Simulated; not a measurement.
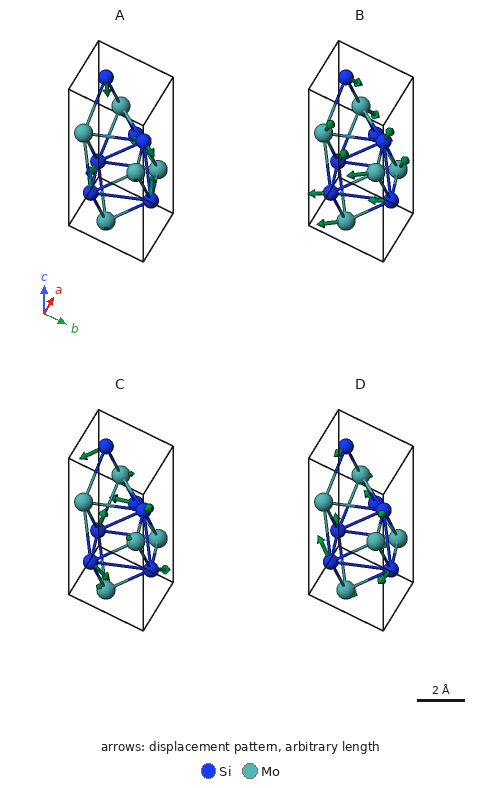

Four optical modes of solid Si2Mo at the zone centre, in no order (one member of each degenerate set). The green arrows are the displacements of the atoms (eigenvector over the root of the mass), of arbitrary overall length and sign. Style: ball-and-stick. Shown: the cell of the calculation, from a free direction.

Theory: DFT PBEsol, scalar-relativistic, plane waves, PAW. Set-up: plane-wave cutoff 420 eV; k-point mesh 12 × 12 × 6; occupations gaussian; smearing width 0.15 eV; no spin polarisation.

Frequencies are those without the non-analytic (LO–TO) term.

### Rank the modes by frequency, softest first.

B (211 cm⁻¹), C (286 cm⁻¹), D (356 cm⁻¹), A (417 cm⁻¹). B, E₁: The kinetic energy is shared as Mo 72 %, Si 28 %. C, B₁: Atoms of one kind move against one another, with no net shift of any sublattice; the kinetic energy is shared as Si 87 %, Mo 13 %. D, E₁: The kinetic energy is shared as Si 80 %, Mo 20 %. A, E₂: Atoms of one kind move against one another, with no net shift of any sublattice; it stretches short Si–Si bonds (2.55 Å); the kinetic energy is shared as Si 99 %, Mo 1 %.

The PBEsol phonon run behind this took 6.6 min (wall time) on 2 threads of Arm Neoverse V2, with a peak memory of 1.7 GiB. Command: `dft run input.yaml --threads 2 --pin off --max-ram 5120MiB --backend cpu --events-out ev --progress --plain --runs-dir out`. The host was shared with other jobs. The program was a development build.
